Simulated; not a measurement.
Input

```
crystal:
  lattice:
    - [0.0, 3.4165613001, 2.9040771051]
    - [3.4165613001, 0.0, 2.9040771051]
    - [3.4165613001, 3.4165613001, 0.0]
  atoms:
    - { symbol: Na, position: [0.0, 0.0, 0.0] }
    - { symbol: I, position: [0.5, 0.5, 0.5] }
basis:
  ecutwfc: 420
kpoints:
  mp_grid: { grid: [8, 8, 8] }
hamiltonian:
  xc: pbe
scf:
  occupations: { method: gaussian, width: 0.05 }
output:
  forces: true
  stress: true
  eigenvalues: true
  write_density: true
  write_potential: true
  elf: true
  volumetric_format: npy
```

Run with:

```sh
dft run input.yaml --threads 1 --pin off --max-ram 1228MiB --backend cpu --events-out ev --progress --plain --runs-dir out
```

Below, planes, directions and counts refer to the conventional cell (a = 4.83 Å, b = 4.83 Å, c = 5.81 Å, α = 90.00°, β = 90.00°, γ = 90.00°).

Space group I4/mmm.

Level of theory: DFT PBE, scalar-relativistic, plane waves, PAW.

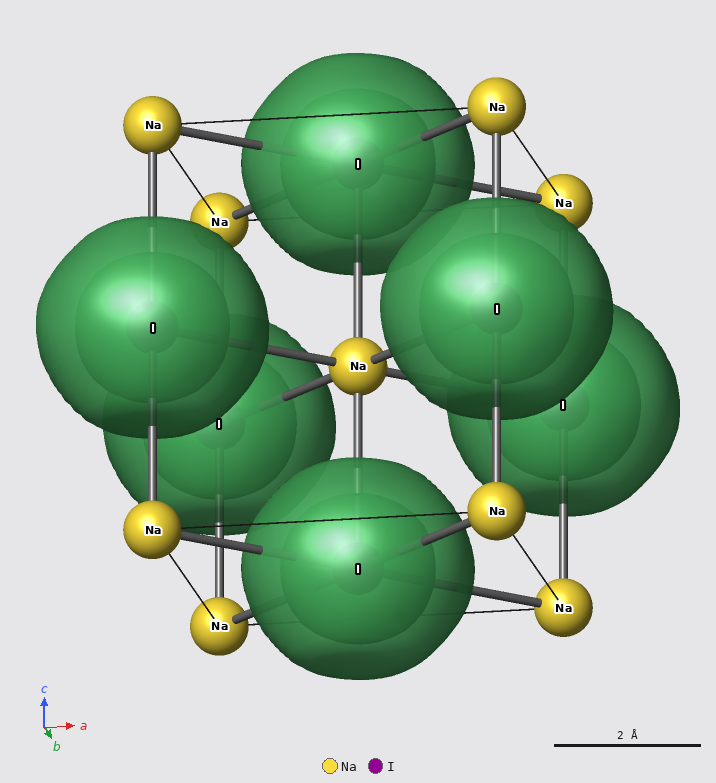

NaI. Isosurface of the ELF at 0.7 (green), seen at an oblique angle. Core shells and regions of very low density are left out. Sticks mark near contacts.

### What do the ELF domains correspond to?

At this value the surface marks out two regions wrapped around I (the valence shell of each), counted in one cell of 4 atoms. Any copies at cell faces, edges or corners count once. Along the contacts the grid gives the following. Na–I (2.90 Å): the ELF peaks at about 0.80 in the valence shell of I, 1.3 Å from its nucleus, and falls to about 0.05 next to Na; an ionic contact with no shared pair.

### Does the calculation make it a metal, or give it a gap?

It is gapped, with a Kohn–Sham gap of 3.6 eV on the k-point mesh, an upper bound to the gap of this method.

A run of the PBE single point behind this (2 atoms in its input) took 9.8 s of wall time on one thread of Arm Neoverse N1. The host was shared, and the program was a development build.
